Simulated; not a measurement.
## What a change does: single-point calculation on AlP

System: AlP (F-43m, 2 atoms in the cell).
Method of run 1: DFT PBE, scalar-relativistic, plane waves, PAW, no spin polarisation.

The structure derives from an entry of the Crystallography Open Database. Text and figures count atoms from 1; the logs count them from 0 in places.

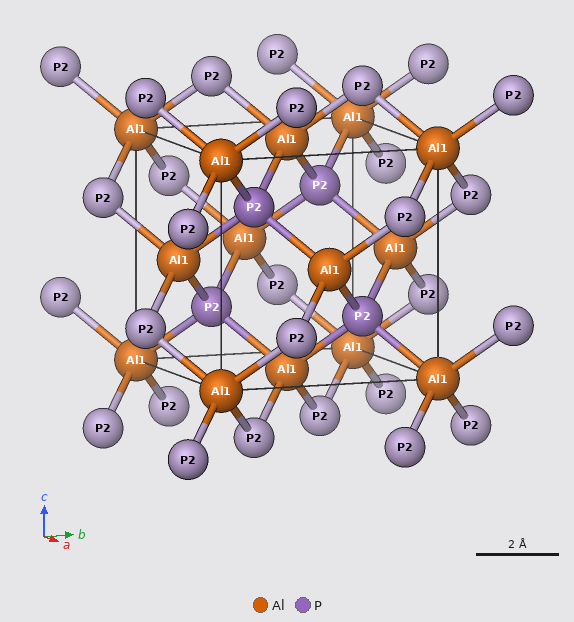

The input geometry (ball-and-stick view of the cell 4 times as large as that of the calculation, set on its symmetry axes, seen slightly off an axis; neighbours outside the cell are drawn fainter; atoms are numbered from 1 in the order of the input). Near neighbours in the crystal (not all of them lie inside the picture): Al has 4 P at 2.47 Å; P has 4 Al at 2.47 Å.

**The input, run 1**
```yaml
crystal:
  lattice:
    - [0.0, 2.849210445, 2.849210445]
    - [2.849210445, 0.0, 2.849210445]
    - [2.849210445, 2.849210445, 0.0]
  atoms:
    - { symbol: Al, position: [0.0, 0.0, 0.0] }
    - { symbol: P, position: [0.75, 0.75, 0.75] }
basis:
  ecutwfc: 420
kpoints:
  mp_grid: { grid: [8, 8, 8] }
hamiltonian:
  xc: pbe
scf:
  occupations: { method: gaussian, width: 0.02 }
output:
  forces: true
  stress: true
  eigenvalues: true
  populations: true
```

Hardware: 1 thread of an Arm (aarch64) CPU, shared host.

**Output, shortened to warnings, some set-up lines, iterations and results (run 1)**
```
Basis set: ecut = 420 eV, 893 PW (Γ), exchange–correlation on 54×54×54 points (8 copies of the dense FFT grid, shifted against one another)
Symmetry: 24 space group operations
k-points: 29 of 512 (time reversal used)
Initial density: superposition of atomic densities (neutral atoms: chi_scale 0, normalization atom), corrected by the library's trained network
[...]
SCF iter   1: F=—  HF=-1294.339556 eV  |F-HF|=—  |Δ(HF+E_count)|=         —  Δρ=1.64e-3  dr2=2.26e-3  ethr=1.77e-3  ⟨swp⟩=6.4  Hψ=2266  notcnv=0
SCF iter   2: F=—  HF=-1294.339041 eV  |F-HF|=—  |Δ(HF+E_count)|=   5.15e-4  Δρ=5.03e-4  dr2=1.13e-4  ethr=2.83e-5  ⟨swp⟩=2.6  Hψ=684  notcnv=0
SCF iter   3: F=—  HF=-1294.339105 eV  |F-HF|=—  |Δ(HF+E_count)|=   6.46e-5  Δρ=2.04e-4  dr2=1.90e-5  ethr=1.41e-6  ⟨swp⟩=2.1  Hψ=312  notcnv=0
SCF iter   4: F=—  HF=-1294.339084 eV  |F-HF|=—  |Δ(HF+E_count)|=   2.10e-5  Δρ=2.06e-5  dr2=1.43e-7  ethr=2.37e-7  ⟨swp⟩=2.6  Hψ=359  notcnv=0
SCF iter   5: F=-1294.339085 eV  HF=-1294.339085 eV  |F-HF|=7.21e-9  |Δ(HF+E_count)|=   2.88e-7  Δρ=3.51e-6  dr2=3.41e-9  ethr=1.79e-9  ⟨swp⟩=2.2  Hψ=343  notcnv=0
SCF iter   6: F=-1294.339085 eV  HF=-1294.339085 eV  |F-HF|=1.64e-11  |Δ(HF+E_count)|=   9.01e-9  Δρ=2.56e-7  dr2=4.92e-11  ethr=4.27e-11  ⟨swp⟩=3.5  Hψ=1268  notcnv=0
SCF 1 converged in 6 iterations: F = -1294.339085 eV  dr2 = 4.92e-11
SCF converged after 6 iterations
Free energy (F): -1294.339085 eV
Harris-Foulkes:  -1294.339085 eV  (|F-HF|=1.64e-11)
Internal energy: -1294.339085 eV  (E = F + TS)
E sigma→0 (E₀):  -1294.339085 eV
Fermi energy:    4.785031 eV
--- Per-component energies (eV) ---
  E_band       = -2.170650
  E_kinetic    = 90.084939
  E_local      = -91.648644  (includes V_loc(G=0)·N_el)
  E_nonlocal   = 43.648908
  E_hartree    = 27.381815
  E_xc         = -99.943580
  E_vxc        = -87.988894  (∫ρ·V_xc dr)
  E_paw        = -1036.508220  (= ΣΔE_a)
  E_vpaw       = -11.030548  (= ΣTr[D̂ρ^β])
  E_aug_tail   = 0.000001  (compensation charges beyond the density's cutoff)
  E_ewald      = -227.354303
  E_smearing   = -0.000000  (= −TS)
  E_closure    = 0.000000  (closes the sum)
  Σ components = -1294.339085   (vs F -1294.339085, Δ=0.00e0)
--- Forces (eV/Å), atoms counted from 1 ---
  atom   1  Al    -0.00000000     0.00000000     0.00000000
  atom   2  P      0.00000000     0.00000000     0.00000000
  max |Σ_I F_I| component: 9.25e-17 eV/Å
--- Stress (GPa, compression-positive) ---
       -6.801933      -0.000000      -0.000000
        0.000000      -6.801933       0.000000
       -0.000000       0.000000      -6.801933
  P = ⅓ Tr σ = -6.8019 GPa (-68.019 kbar)
--- Löwdin populations: 2 sites ---
  site symbol       q [e]
     0     Al      2.6175
     1      P      5.3265
  spilling = 0.007000 (of n_electrons = 8.000000)
```

For run 2 the input was changed thus:
```diff
-    - [0.0, 2.849210445, 2.849210445]
-    - [2.849210445, 0.0, 2.849210445]
-    - [2.849210445, 2.849210445, 0.0]
+    - [0.0, 2.82290937, 2.82290937]
+    - [2.82290937, 0.0, 2.82290937]
+    - [2.82290937, 2.82290937, 0.0]
-  xc: pbe
+  xc: lda
```

What does this change do to the results?

The total energies belong to different methods, so their difference says nothing on which is more stable or more accurate. The gap on the mesh goes from 1.81 to 1.62 eV. The pressure goes from −6.80 to −8.13 GPa. The volume per atom goes from 23.13 to 22.50 Å³. The functional changes from PBE to LDA. The number of SCF iterations is the same.

**Output, shortened to warnings, some set-up lines, iterations and results (run 2)**
```
Basis set: ecut = 420 eV, 893 PW (Γ)
Symmetry: 24 space group operations
k-points: 29 of 512 (time reversal used)
Initial density: superposition of atomic densities (neutral atoms: chi_scale 0, normalization atom), corrected by the library's trained network
[...]
SCF iter   1: F=—  HF=-1239.907960 eV  |F-HF|=—  |Δ(HF+E_count)|=         —  Δρ=4.51e-3  dr2=1.09e-2  ethr=1.77e-3  ⟨swp⟩=6.6  Hψ=2305  notcnv=0
SCF iter   2: F=—  HF=-1239.904874 eV  |F-HF|=—  |Δ(HF+E_count)|=   3.09e-3  Δρ=2.00e-3  dr2=1.18e-3  ethr=1.37e-4  ⟨swp⟩=2.3  Hψ=645  notcnv=0
SCF iter   3: F=—  HF=-1239.904650 eV  |F-HF|=—  |Δ(HF+E_count)|=   2.25e-4  Δρ=6.27e-4  dr2=1.62e-4  ethr=1.48e-5  ⟨swp⟩=2.3  Hψ=359  notcnv=0
SCF iter   4: F=—  HF=-1239.904621 eV  |F-HF|=—  |Δ(HF+E_count)|=   2.88e-5  Δρ=3.50e-5  dr2=3.69e-7  ethr=2.03e-6  ⟨swp⟩=1.9  Hψ=296  notcnv=0
SCF iter   5: F=—  HF=-1239.904623 eV  |F-HF|=—  |Δ(HF+E_count)|=   2.14e-6  Δρ=7.65e-6  dr2=1.88e-8  ethr=4.61e-9  ⟨swp⟩=2.3  Hψ=377  notcnv=0
SCF iter   6: F=-1239.904623 eV  HF=-1239.904623 eV  |F-HF|=7.50e-10  |Δ(HF+E_count)|=   3.35e-9  Δρ=2.54e-6  dr2=1.92e-9  ethr=2.35e-10  ⟨swp⟩=3.7  Hψ=1286  notcnv=0
SCF 1 converged in 6 iterations: F = -1239.904623 eV  dr2 = 1.92e-9
SCF converged after 6 iterations
Free energy (F): -1239.904623 eV
Harris-Foulkes:  -1239.904623 eV  (|F-HF|=7.50e-10)
Internal energy: -1239.904623 eV  (E = F + TS)
E sigma→0 (E₀):  -1239.904623 eV
Fermi energy:    4.754515 eV
--- Per-component energies (eV) ---
  E_band       = -2.309280
  E_kinetic    = 90.994745
  E_local      = -91.457623  (includes V_loc(G=0)·N_el)
  E_nonlocal   = 45.752321
  E_hartree    = 26.627702
  E_xc         = -99.350616
  E_vxc        = -88.709089  (∫ρ·V_xc dr)
  E_paw        = -983.171654  (= ΣΔE_a)
  E_vpaw       = -12.145083  (= ΣTr[D̂ρ^β])
  E_aug_tail   = -0.000001  (compensation charges beyond the density's cutoff)
  E_ewald      = -229.472565
  E_core_change = 0.173068  (= ΣΔE_core)
  E_smearing   = -0.000000  (= −TS)
  E_closure    = -0.000000  (closes the sum)
  Σ components = -1239.904623   (vs F -1239.904623, Δ=0.00e0)
--- Forces (eV/Å), atoms counted from 1 ---
  atom   1  Al    -0.00000000     0.00000000     0.00000000
  atom   2  P      0.00000000    -0.00000000     0.00000000
  max |Σ_I F_I| component: 1.85e-17 eV/Å
--- Stress (GPa, compression-positive) ---
       -8.130492       0.000000      -0.000000
        0.000000      -8.130492       0.000000
       -0.000000       0.000000      -8.130492
  P = ⅓ Tr σ = -8.1305 GPa (-81.305 kbar)
--- Löwdin populations: 2 sites ---
  site symbol       q [e]
     0     Al      2.6410
     1      P      5.3044
  spilling = 0.006830 (of n_electrons = 8.000000)
```

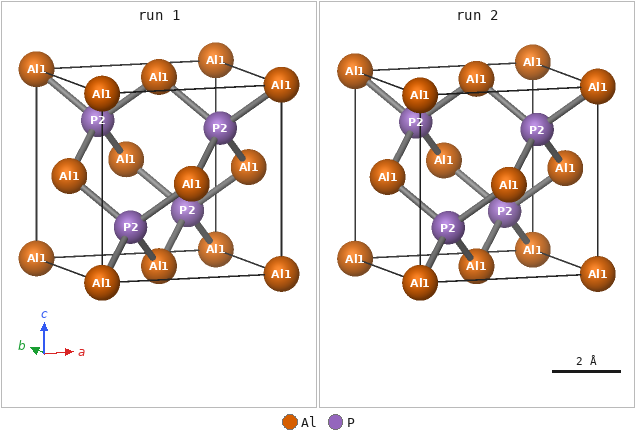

The two input geometries at one scale (ball-and-stick view of the cell 4 times as large as that of the calculation, set on its symmetry axes, seen slightly off an axis). The atoms keep their places relative to the cell (all moves are under 0.005 Å). The volume changes by −2.7 %, with a = b = c 5.698 → 5.646 Å (−0.9 %). Among the contacts that change: Al1–P2 2.467 → 2.445 Å.

**The two runs side by side**

| quantity | run 1 | run 2 |
| --- | --- | --- |
| outcome | converged | converged |
| free energy per atom (eV) | −647.1695 | −619.9523 |
| gap on the mesh (eV) | 1.81 | 1.62 |
| pressure (GPa) | −6.80 | −8.13 |
| volume per atom (Å³) | 23.13 | 22.50 |
| largest force (eV/Å) | 0.000 | 0.000 |
| SCF iterations | 6 | 6 |
| irreducible k-points | 29 | 29 |
| plane waves at Γ | 893 | 893 |
| wall time (shared host) | 1.4 s | 1.4 s |

For run 1: The cell is under a tension of 6.8 GPa at this level, so it is not at its volume of zero pressure. For run 2: The cell is under a tension of 8.1 GPa at this level, so it is not at its volume of zero pressure.
